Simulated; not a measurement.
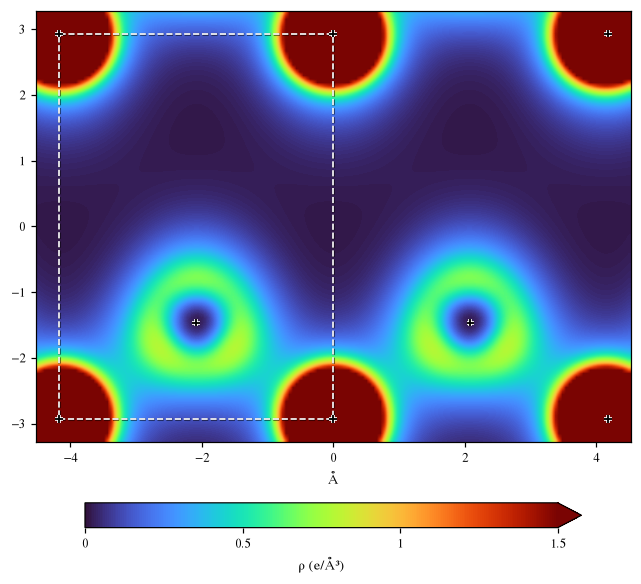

The valence charge density (pseudo) on a plane through atoms (crosses mark nuclei in the plane).

These are results of an electronic-structure code, DFT r2SCAN, scalar-relativistic, plane waves, PAW, not measurements.

Candidates:
A. InP, a = 4.11 Å, b = 4.18 Å, c = 5.86 Å, α = 90.00°, β = 90.00°, γ = 90.00°. Space group Imm2; changed on purpose from its base cell (strain +0.0150 x Voigt [0, 0, 0, 0, 0, 1], atoms carried along).
B. SrSi₃Au, a = 4.43 Å, b = 4.43 Å, c = 9.89 Å, α = 90.00°, β = 90.00°, γ = 90.00°. Space group I4mm; a cell that goes back to a database of computed crystals (as listed there, or changed since), not necessarily the ambient phase; computed without spin polarisation.
C. Ti, a = 4.57 Å, b = 4.57 Å, c = 2.82 Å, α = 90.00°, β = 90.00°, γ = 120.00°. Space group P6/mmm; a cell that goes back to a database of computed crystals (as listed there, or changed since), not necessarily the ambient phase; computed without spin polarisation.

Which system is this?

Answer. Candidate A: InP on the (100) plane of the conventional cell, which holds In and P. In–P (2.55 Å): ρ at the midpoint is about 0.45 e/Å³.

Wall time of the runs: r2SCAN single point (2 atoms), 22 s on one thread; r2SCAN cell relaxation (2 runs, 3 to 5 atoms), 38 s to 12 min each on 1 to 2 threads. They ran on AMD EPYC (Zen 3) or Intel Xeon 6975P-C (Granite Rapids). The times give a sense of scale, and aren't a controlled comparison. The hosts were shared, so the times are rough. The program was a development build.
